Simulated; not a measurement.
System: CuAl₂, space group P4/mmm (No. 123), 3 atoms in the cell.

Space group P4/mmm (No. 123). a = 4.105 Å, b = 4.105 Å, c = 2.891 Å, α = 90.00°, β = 90.00°, γ = 90.00°
| atom | site | symmetry | x | y | z |
| --- | --- | --- | --- | --- | --- |
| Cu | 1a | 4/mmm | 0.0000 | 0.0000 | 0.0000 |
| Al | 2e | mmm. | 0.0000 | 0.5000 | 0.5000 |

PBEsol, built-in PAW, no spin polarisation, no spin-orbit coupling, 4×4×5 k mesh, 420 eV cutoff, Fermi-Dirac smearing of 0.05 eV.

Predict the main features of the band structure. The path is Γ–X–M–Γ–Z–R–A–Z|X–R|M–A.

A metal: bands cross the Fermi level along this path. Bands cross the Fermi level on every line of the path. At Γ the nearest levels lie 0.09 eV below and 0.83 eV above the Fermi level.

The k mesh is coarse (spacing up to 0.43 Å⁻¹), so the values aren't converged. The PAW data sets were made with another functional. The cell comes from a database of computed structures, and whether it is the stable form of this composition wasn't checked.

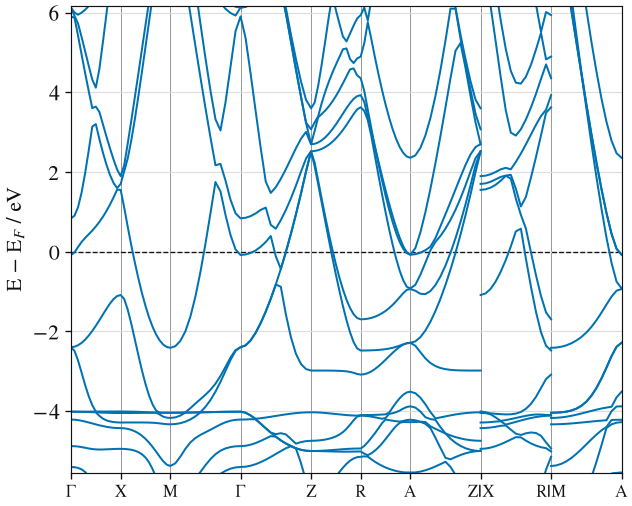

Band structure. Energies are counted from the Fermi level.

The PBEsol band structure behind this (3 atoms in its input) took 3.8 s of wall time on 2 threads of Intel Xeon at 2.5 GHz (Skylake/Cascade Lake), with a peak memory of 0.35 GiB. The host was shared, so the time is rough. The program was a development build.
